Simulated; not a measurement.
The calculation's input:

```
crystal:
  lattice:
    - [2.9083, 0.0, 0.0]
    - [0.0, 2.9083, 0.0]
    - [0.0, 0.0, 2.9083]
  atoms:
    - { symbol: Zn, position: [0.5, 0.5, 0.5] }
    - { symbol: Ni, position: [0.0, 0.0, 0.0] }
magnetization:
  spin_polarized: true
basis:
  ecutwfc: 420
  fft_grid_basis: typed
kpoints:
  mp_grid: { grid: [12, 12, 12] }
hamiltonian:
  xc: pbe
  pseudopotentials: { kind: paw }
scf:
  occupations: { method: gaussian, width: 0.05 }
  n_extra_bands: 8
output:
  forces: true
  stress: false
  eigenvalues: true
  bader: false
  write_density: false
  volumetric_format: npy
  populations: true
  band_densities:
    - { e_range: [-0.25, 0.25] }
    - { e_range: [-1.2, 0.0] }
    - { e_range: [0.0, 1.2] }
    - { e_range: [-10.0, -6.65] }
    - { e_range: [-6.65, -3.33] }
  dos:
    e_range: [-30, 8]
    de: 0.02
    method: { smearing: { sigma: 0.03, scheme: gaussian } }
    projected: { site_lists: { Ni: [Ni], Zn: [Zn] } }
checkpoint:
  read: start.run
  write: ck
  compress: false
  write_wavefunctions: false
  write_every: 100000
```

Command:

```sh
dft run input.yaml --threads 2 --pin off --max-ram 4096MiB --backend cpu --events-out ev --progress --plain --runs-dir out
```

The picture shows the conventional cell (a = 2.91 Å, b = 2.91 Å, c = 2.91 Å, α = 90.00°, β = 90.00°, γ = 90.00°).

Space group Pm-3m; the calculation finds a residual pressure of about −3 GPa at this fixed cell; spin-polarised.

Level of theory: DFT PBE, scalar-relativistic, plane waves, PAW.

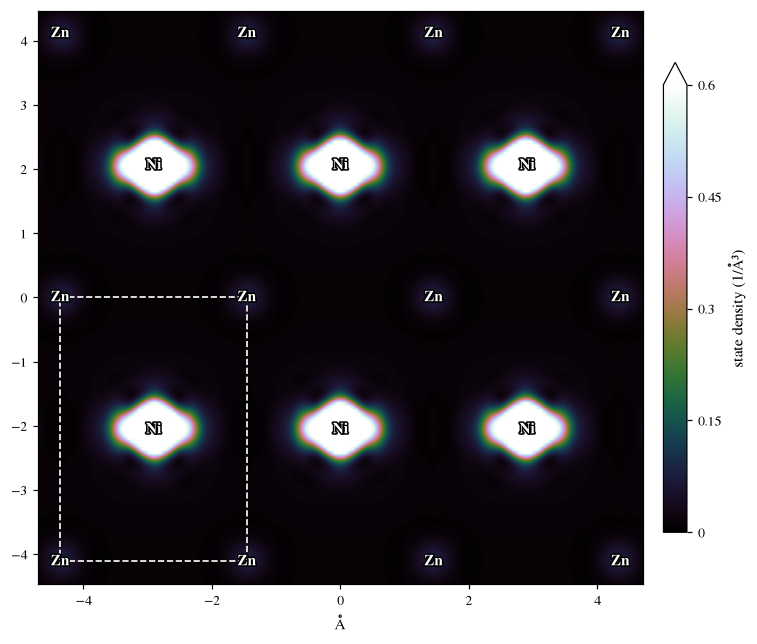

ZnNi. Density of the Kohn–Sham states from −0.25 to +0.25 eV about the Fermi level (the states at the Fermi level), scaled to one electron a cell: a map on the (110) plane of the conventional cell.

In a PAW calculation such maps are meaningful between the atoms, not at the nuclei.

What is the character of these states?

Answer. Projected on a minimal set of atomic orbitals (Löwdin), they are Ni 3d (75 %) and Ni 4s (20 %).
- In space (atomic cells sized by Bader volumes) the density divides as Ni about 85 % and Zn about 15 %.
- Little of the density lies between the atoms' surroundings.

Cost of the run: 9.7 s on 2 threads of Arm Neoverse N1, with other jobs on the host, peak memory 0.39 GiB.
